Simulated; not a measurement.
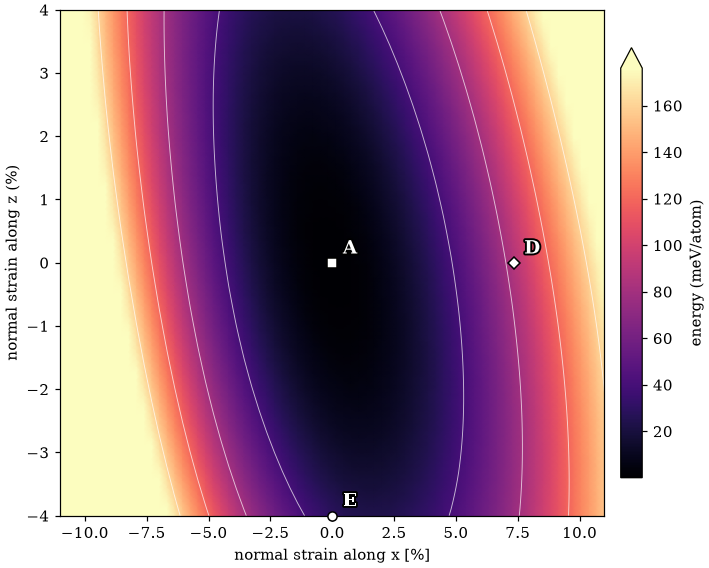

Nb₂N (P-3m1, No. 164; 3 atoms in the cell). The energy is mapped over two homogeneous strains (x along [1 0 0], y along [1 2 0], z along [0 0 1] of the conventional cell). Coordinates scanned: (1) normal strain along x; (2) normal strain along z. Nothing is relaxed (fractional coordinates fixed). The scan uses a 7 × 7 grid. Points are written as (first, second). Energies are in meV/atom, from the lowest grid point. Level of theory: DFT PBE, scalar-relativistic, plane waves, PAW. Settings: cutoff 520 eV, k-mesh 15×15×8 in the order of the run's cell vectors, gaussian smearing 0.15 eV, no spin polarisation.

Drawn: a smooth colour map with a few white contour lines, one colour for all values above the top of the scale, lettered points. Between grid points the surface is interpolated.

Q: Is A the lowest point of the computed grid?

A: Yes. A, at (0.0 %, 0.00 %), has the lowest energy of the grid.

Q: What kind of point is each of A, D: minimum, saddle, maximum or slope?

A: A: minimum; D: on a slope. (In these two coordinates alone; a stationary point may lie a little off the grid point.)

Q: Which space group has the cell at each letter?

A: A: P-3m1; D: C2/m; E: P-3m1.

The run behind this (3 atoms in its input) needed 8.8 min on 2 threads of Intel Xeon Platinum 8259CL (Skylake/Cascade Lake). Command: `dft run input.yaml --threads 2 --pin off --max-ram 4096MiB --backend cpu --events-out ev --progress --plain --runs-dir out`. The host was shared, and the program was a development build.
